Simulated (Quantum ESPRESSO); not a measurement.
## A series of single points on GdTe

System: GdTe (2 atoms in the cell).
Method: Kohn-Sham DFT of a periodic cell, PBE, SSSP 1.3 efficiency PBE, spin-polarised (Quantum ESPRESSO 7.5).

The 7 runs differ only in the geometry, by an even scaling of the cell at fixed fractional positions. The structure derives from a Materials Project entry.

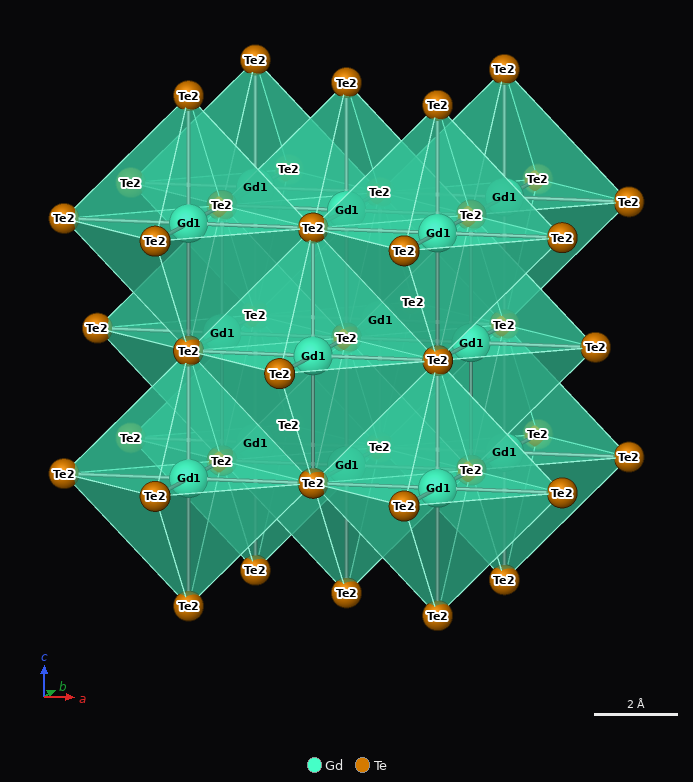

Figure 1. The structure of run 4 (polyhedral view of the cell 4 times as large as that of the calculation, set on its symmetry axes, seen slightly off an axis; polyhedra are completed across the faces of the cell; atoms are numbered from 1 in the order of the input).

## The input of run 4
```
&CONTROL
  calculation = 'scf'
  prefix = 'pwscf'
  outdir = './tmp'
  pseudo_dir = './pseudo'
  tprnfor = .true.
  tstress = .true.
  disk_io = 'low'
/
&SYSTEM
  ibrav = 0
  nat = 2
  ntyp = 2
  ecutwfc = 55
  ecutrho = 440
  nbnd = 22
  occupations = 'smearing'
  smearing = 'fd'
  degauss = 0.00367493
  nspin = 2
  starting_magnetization(1) = 0.3889
  starting_magnetization(2) = 0
/
&ELECTRONS
  conv_thr = 4d-10
  electron_maxstep = 120
  mixing_beta = 0.3
/
ATOMIC_SPECIES
Gd   157.2500 Gd.paw.z_18.atompaw.wentzcovitch.v1.2.upf
Te   127.6000 Te_pbe_v1.uspp.F.UPF
CELL_PARAMETERS angstrom
   0.0000000000    3.1129287316    3.1129287316
   3.1129287316    0.0000000000    3.1129287316
   3.1129287316    3.1129287316    0.0000000000
ATOMIC_POSITIONS crystal
Gd     0.0000000000    0.0000000000    0.0000000000
Te     0.5000000000    0.5000000000    0.5000000000
K_POINTS automatic
7 7 7 0 0 0
```

## File pp_density.in of run 4
```
&INPUTPP
  prefix = 'pwscf'
  outdir = './tmp'
  filplot = 'density.dat'
  plot_num = 0
/
&PLOT
  nfile = 1
  filepp(1) = 'density.dat'
  iflag = 3
  output_format = 6
  fileout = 'density.cube'
/
```

## File pp_potential.in of run 4
```
&INPUTPP
  prefix = 'pwscf'
  outdir = './tmp'
  filplot = 'potential.dat'
  plot_num = 11
/
&PLOT
  nfile = 1
  filepp(1) = 'potential.dat'
  iflag = 3
  output_format = 6
  fileout = 'potential.cube'
/
```

## File pp_spin.in of run 4
```
&INPUTPP
  prefix = 'pwscf'
  outdir = './tmp'
  filplot = 'spin.dat'
  plot_num = 6
/
&PLOT
  nfile = 1
  filepp(1) = 'spin.dat'
  iflag = 3
  output_format = 6
  fileout = 'spin.cube'
/
```

Command:
```bash
OMP_NUM_THREADS=1 pw.x -in pw.in > pw.out
OMP_NUM_THREADS=1 pp.x -in pp_density.in > pp_density.out
OMP_NUM_THREADS=1 pp.x -in pp_potential.in > pp_potential.out
OMP_NUM_THREADS=1 pp.x -in pp_spin.in > pp_spin.out
```

Lattice vectors (Å) and fractional positions of run 4:
```
   0.000000    3.112929    3.112929
   3.112929    0.000000    3.112929
   3.112929    3.112929    0.000000
Gd  0.000000  0.000000  0.000000
Te  0.500000  0.500000  0.500000
```

Run 5 has the same physical settings and fractional positions; its lattice vectors (Å) are:
```
   0.000000    3.133545    3.133545
   3.133545    0.000000    3.133545
   3.133545    3.133545    0.000000
```

## Results, with one run withheld

```csv
run,volume per atom (Å³),"free energy per atom, from the lowest run given (meV)",pressure (GPa)
1,28.355,30.41,4.82
2,28.959,15.04,3.32
3,29.562,5.09,1.90
4,30.165,0.00,0.70
5,30.769,?,?
6,31.372,2.37,−1.36
7,31.975,8.97,−2.19
```

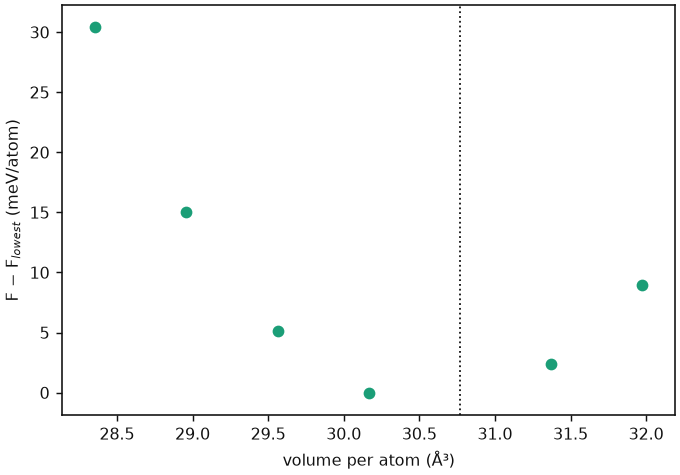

Figure 2. Free energy per atom of the runs given; the dotted line marks run 5.

Estimate the energy of run 5 from the others.

A cubic polynomial in V^(−2/3) (the Birch–Murnaghan form), fitted to the 6 runs given, misses them by at most 0.01 meV per atom. With x = V^(−2/3) − 0.10353 Å⁻², it reads F = 0.81577 + 2819.7 x + 1.1228e+06 x² + 3.1788e+06 x³ (meV per atom). At run 5 it gives −0.76 meV per atom, and the run itself gives −0.75. The slope of the fit gives a pressure −dF/dV of −0.33 GPa there, and the run prints −0.32 GPa. The fit has its minimum at 30.577 Å³ per atom, where V d²F/dV² gives 54.1 GPa: the bulk modulus at this level, since symmetry fixes the shape and the positions.

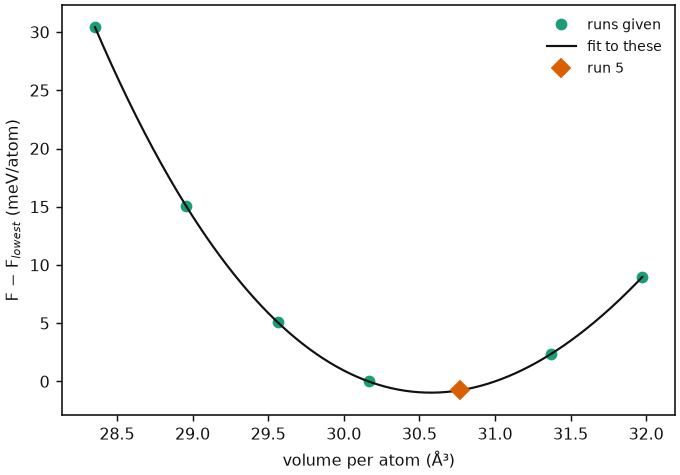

Figure 3. The fit and the withheld run.

## Some lines of the output (run 5)
```
[...]
     total energy              =    -710.70739322 Ry
     total energy              =    -710.70725956 Ry
     total energy              =    -710.70729575 Ry
     total energy              =    -710.70741231 Ry
     total energy              =    -710.70740565 Ry
     total energy              =    -710.70741332 Ry
     total energy              =    -710.70741246 Ry
     total energy              =    -710.70741301 Ry
     total energy              =    -710.70741302 Ry
     the Fermi energy is    11.1220 ev
!    total energy              =    -710.70741302 Ry
     The total energy is F=E-TS. E is the sum of the following terms:
     Computing stress (Cartesian axis) and pressure
          total   stress  (Ry/bohr**3)                   (kbar)     P=       -3.24
```

Cost: 7 timed runs behind this (PBE single point; inputs of 2 atoms) took 2.1 to 3.6 min of wall time each (median 2.5 min), on one thread of Arm Neoverse V2. The hosts were shared with other jobs, which can slow a run.
